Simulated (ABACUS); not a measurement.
**C: single-point calculation at one volume of an equation of state (part 2 of 2)**

The same run, continued: C (2 atoms in the cell); Kohn-Sham DFT of a periodic cell, r2SCAN, SG15 ONCV 1.2 PBE, no spin polarisation (ABACUS 3.10.1); cutoff 1292.54 eV, 8×8×8 k-mesh, fermi-dirac of 0.05 eV. The structure derives from an entry of the Crystallography Open Database. It belongs to a series of runs on one base structure; here: volume scaled by 0.94.

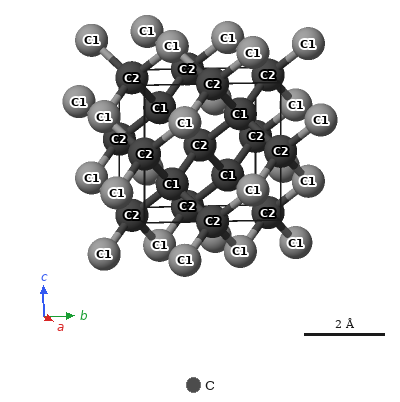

Fig. 1: The structure as given in the input (ball-and-stick view of the cell 4 times as large as that of the calculation, set on its symmetry axes, seen slightly off an axis; neighbours outside the cell are drawn fainter; atoms are numbered from 1 in the order of the input). An atom can appear more than once, as a periodic image.

What the program printed, continued
```
 PW ALGORITHM --------------- ION=   1  ELEC=   4--------------------------------

 Density error is 1.5110779335e-06
                          Error Threshold = 4.77718342649e-07
----------------------------------------------------------
     Energy           Rydberg                 eV
----------------------------------------------------------
 E_KohnSham     -22.7469203652       -309.4877289190
 E_Harris       -22.7486542557       -309.5113197096
 E_Fermi        1.2830420059         17.4566820542
----------------------------------------------------------

 PW ALGORITHM --------------- ION=   1  ELEC=   5--------------------------------

 Density error is 2.37747853922e-08
                          Error Threshold = 1.88884741687e-08
----------------------------------------------------------
     Energy           Rydberg                 eV
----------------------------------------------------------
 E_KohnSham     -22.7469205325       -309.4877311953
 E_Harris       -22.7466128587       -309.4835450783
 E_Fermi        1.2827652467         17.4529165509
----------------------------------------------------------

 PW ALGORITHM --------------- ION=   1  ELEC=   6--------------------------------

 Density error is 3.1803695861e-09
                          Error Threshold = 2.97184817403e-10
----------------------------------------------------------
     Energy           Rydberg                 eV
----------------------------------------------------------
 E_KohnSham     -22.7469205380       -309.4877312697
 E_KS(sigma->0) -22.7469205380       -309.4877312697
 E_Harris       -22.7470118717       -309.4889739288
 E_band         2.6578147238         36.1614244723
 E_one_elec     8.6728731908         118.0004934269
 E_Hartree      1.8762485638         25.5276713319
 E_xc           -7.1883951476        -97.8031334836
 E_Ewald        -26.1076471450       -355.2127625450
 E_entropy(-TS) -0.0000000000        -0.0000000000
 E_descf        0.0000000000         0.0000000000
 E_exx          0.0000000000         0.0000000000
 E_Fermi        1.2828161389         17.4536089747
----------------------------------------------------------

 charge density convergence is achieved
 final etot is -309.48773127 eV
 EFERMI = 17.453608975 eV

 STATE ENERGY(eV) AND OCCUPATIONS    NSPIN == 1
 1/8 kpoint (Cartesian) = 0.0000 0.0000 0.0000 (1139 pws)
       1       -9.18809     0.00390625
       2        14.4979     0.00390625
       3        14.4979     0.00390625
       4        14.4979     0.00390625
       5        20.5225    8.61651e-30
       6        20.5225    8.61651e-30
       7        20.5225    8.61651e-30
       8        29.4384        0.00000

 2/8 kpoint (Cartesian) = 0.050595 0.029211 0.020655 (1131 pws)
       1       -8.71711      0.0312500
       2        11.7695      0.0312500
       3        13.7531      0.0312500
       4        13.7531      0.0312500
       5        21.5019    2.14668e-37
       6        21.5019    2.14668e-37
       7        22.0201    6.76683e-42
       8        29.8417        0.00000

 3/8 kpoint (Cartesian) = 0.10119 0.058423 0.041311 (1122 pws)
       1       -7.31823      0.0312500
       2        7.13255      0.0312500
       3        12.5217      0.0312500
       4        12.5217      0.0312500
       5        22.9967    2.23141e-50
       6        22.9967    2.23141e-50
       7        23.4777    1.47854e-54
       8        30.8354        0.00000

 4/8 kpoint (Cartesian) = 0.15179 0.087634 0.061966 (1131 pws)
       1       -5.06497      0.0312500
       2        2.63902      0.0312500
       3        11.6479      0.0312500
       4        11.6479      0.0312500
       5        23.6104    1.04169e-55
       6        23.6104    1.04169e-55
       7        24.1088    4.87985e-60
       8        31.6245        0.00000

 5/8 kpoint (Cartesian) = 0.20238 0.11685 0.082622 (1158 pws)
       1       -2.89520      0.0156250
       2      -0.313130      0.0156250
       3        11.3446      0.0156250
       4        11.3446      0.0156250
       5        23.6638    1.78808e-56
       6        23.6638    1.78808e-56
       7        24.2810    7.79075e-62
       8        31.8030        0.00000

 6/8 kpoint (Cartesian) = 0.050595 0.029211 -0.041311 (1134 pws)
       1       -8.56028      0.0234375
       2        12.5323      0.0234375
       3        12.5323      0.0234375
       4        13.0201      0.0234375
       5        20.0700    4.40635e-25
       6        23.0635    4.39444e-51
       7        23.0635    4.39444e-51
       8        29.3290        0.00000

[... levels at 2 further k points ...]

------------------------------------------------------------------------------------------
 TOTAL-FORCE (eV/Angstrom)
------------------------------------------------------------------------------------------
                        C1         0.0000000000         0.0000000000         0.0000000000
                        C2         0.0000000000         0.0000000000         0.0000000000
------------------------------------------------------------------------------------------

----------------------------------------------------------------
 TOTAL-STRESS (KBAR)
----------------------------------------------------------------
       277.0232579385         0.0000000000        -0.0000000000
        -0.0000000000       277.0232579291         0.0000000000
        -0.0000000000        -0.0000000000       277.0232579372
----------------------------------------------------------------
 TOTAL-PRESSURE: 277.023258 KBAR

 --------------------------------------------
 !FINAL_ETOT_IS -309.4877312696800118 eV
 --------------------------------------------
```

Standard output
```
ABACUS v3.10.1

               Atomic-orbital Based Ab-initio Computation at UStc

 dft_functional readin is: MGGA_X_R2SCAN+MGGA_C_R2SCAN
 dft_functional in pseudopot file is: PBE
 Please make sure this is what you need
 UNIFORM GRID DIM        : 30 * 30 * 30
 UNIFORM GRID DIM(BIG)   : 30 * 30 * 30
func,idMGGA_X_R2SCAN 497
func,idMGGA_C_R2SCAN 498
 ---------------------------------------------------------
 Self-consistent calculations for electrons
 ---------------------------------------------------------
 SPIN    KPOINTS         PROCESSORS  THREADS
 1       29              4           4
 ---------------------------------------------------------
 Use plane wave basis
 ---------------------------------------------------------
 ELEMENT NATOM       XC
 C       2
 ---------------------------------------------------------
 Initial plane wave basis and FFT box
 ---------------------------------------------------------
 -------------------------------------------
 SELF-CONSISTENT :
 -------------------------------------------
 START CHARGE      : atomic
 ITER       ETOT/eV          EDIFF/eV         DRHO         DKIN
 DA1     -3.09235133e+02   0.00000000e+00   1.1986e-01   2.3296e-01
 DA2     -3.09478688e+02  -2.43554996e-01   7.5935e-03   1.6799e-02
 DA3     -3.09487441e+02  -8.75276744e-03   3.8217e-05   1.4654e-03
 DA4     -3.09487729e+02  -2.88298129e-04   1.5111e-06   5.2433e-04
 DA5     -3.09487731e+02  -2.27627656e-06   2.3775e-08   9.4380e-05
 DA6     -3.09487731e+02  -7.43813505e-08   3.1804e-09   1.1332e-04
----------------------------------------------------------------
 TOTAL-STRESS (KBAR)
----------------------------------------------------------------
       277.0232579385         0.0000000000        -0.0000000000
        -0.0000000000       277.0232579291         0.0000000000
        -0.0000000000        -0.0000000000       277.0232579372
----------------------------------------------------------------
 TOTAL-PRESSURE: 277.023258 KBAR
```

The run was set up as follows.

Input
```python
"""ABACUS run from a structure file: ASE reads it, the script writes STRU, KPT and INPUT."""
import re
import subprocess
from ase.io import read
from ase.units import Bohr

atoms = read("C.cif")
atoms = atoms[(-atoms.numbers).argsort(kind="stable")]  # ABACUS lists atoms element by element
pseudo = {'C': 'C_ONCV_PBE-1.2.upf'}
orbital = {}
magmoms = None
kmesh = [8, 8, 8]
params = {
    'suffix': 'C',
    'calculation': 'scf',
    'basis_type': 'pw',
    'pseudo_dir': './',
    'symmetry': 1,
    'dft_functional': 'MGGA_X_R2SCAN+MGGA_C_R2SCAN',
    'ecutwfc': 95,
    'pseudo_rcut': 7,
    'nspin': 1,
    'nbands': 8,
    'ks_solver': 'dav',
    'smearing_method': 'fd',
    'smearing_sigma': 0.00367493,
    'scf_thr': 1e-08,
    'scf_nmax': 100,
    'mixing_type': 'broyden',
    'mixing_beta': 0.7,
    'cal_force': 1,
    'cal_stress': 1,
    'mixing_tau': 1,
    'kpar': 4,
}

symbols = atoms.get_chemical_symbols()
elements = list(dict.fromkeys(symbols))
lines = ["ATOMIC_SPECIES"] + [f"{e} {atoms.get_masses()[symbols.index(e)]:.4f} {pseudo[e]}" for e in elements]
if orbital:
    lines += ["", "NUMERICAL_ORBITAL"] + [orbital[e] for e in elements]
lines += ["", "LATTICE_CONSTANT", f"{1 / Bohr:.10f}", "", "LATTICE_VECTORS"]
lines += [" ".join(f"{x:.10f}" for x in v) for v in atoms.cell]
lines += ["", "ATOMIC_POSITIONS", "Direct"]
for e in elements:
    lines += ["", e, "0.0", str(symbols.count(e))]
    for i, p in enumerate(atoms.get_scaled_positions(wrap=False)):
        if symbols[i] == e:
            mag = "" if magmoms is None else " mag " + " ".join(str(x) for x in (magmoms[i] if isinstance(magmoms[i], list) else [magmoms[i]]))
            lines.append(" ".join(f"{x:.10f}" for x in p) + " 1 1 1" + mag)
open("STRU", "w").write("\n".join(lines) + "\n")
open("KPT", "w").write("K_POINTS\n0\nGamma\n%d %d %d 0 0 0\n" % tuple(kmesh))
open("INPUT", "w").write("INPUT_PARAMETERS\n" + "".join(f"{k:<20s}{v}\n" for k, v in params.items()))

done = subprocess.run(['mpirun', '-np', '4', 'abacus'])
if done.returncode:
    raise SystemExit(done.returncode)
log = open("OUT.C/running_scf.log").read()
print("final energy (eV):", re.findall(r"FINAL_ETOT_IS (\S+)", log))
```

File C.cif
```
data_C
_cell_length_a 2.47058086
_cell_length_b 2.47058086
_cell_length_c 2.47058086
_cell_angle_alpha 60.00000000
_cell_angle_beta 60.00000000
_cell_angle_gamma 60.00000000
_space_group_name_H-M_alt 'P1'
_space_group_name_Hall 'P 1'
_space_group_IT_number 1
loop_
_space_group_symop_operation_xyz
'x,y,z'
loop_
_atom_site_label
_atom_site_type_symbol
_atom_site_symmetry_multiplicity
_atom_site_Wyckoff_symbol
_atom_site_fract_x
_atom_site_fract_y
_atom_site_fract_z
_atom_site_occupancy
C1 C 1 a 0.7500000000 0.7500000000 0.7500000000 1
C2 C 1 a 0.5000000000 0.5000000000 0.5000000000 1
```

File INPUT
```
INPUT_PARAMETERS
suffix              C
calculation         scf
basis_type          pw
pseudo_dir          ./
symmetry            1
dft_functional      MGGA_X_R2SCAN+MGGA_C_R2SCAN
ecutwfc             95
pseudo_rcut         7
nspin               1
nbands              8
ks_solver           dav
smearing_method     fd
smearing_sigma      0.00367493
scf_thr             1e-08
scf_nmax            100
mixing_type         broyden
mixing_beta         0.7
cal_force           1
cal_stress          1
mixing_tau          1
kpar                4
```

File STRU
```
ATOMIC_SPECIES
C 12.0110 C_ONCV_PBE-1.2.upf

LATTICE_CONSTANT
1.8897261258

LATTICE_VECTORS
2.4705808600 0.0000000000 0.0000000000
1.2352904300 2.1395857869 0.0000000000
1.2352904300 0.7131952623 2.0172208251

ATOMIC_POSITIONS
Direct

C
0.0
2
0.7500000000 0.7500000000 0.7500000000 1 1 1
0.5000000000 0.5000000000 0.5000000000 1 1 1
```

File KPT
```
K_POINTS
0
Gamma
8 8 8 0 0 0
```

Command:
```bash
OMP_NUM_THREADS=1 python run_abacus.py > log
```

Key numbers

```csv
quantity,value
outcome,converged
space group (tolerance 0.01 Å),Fd-3m (227)
electrons treated,8
free energy,−309.4877 eV
Fermi energy,17.454 eV
gap on the k-point mesh,4.41 eV
pressure,27.70 GPa
largest force (length of the vector),under 0.001 eV/Å
hardware,"4 threads of AMD EPYC (Zen 5), 32 GiB of memory available, shared host"
```

Remarks

The cell is under a pressure of 28 GPa at this level, so it is not at its volume of zero pressure.
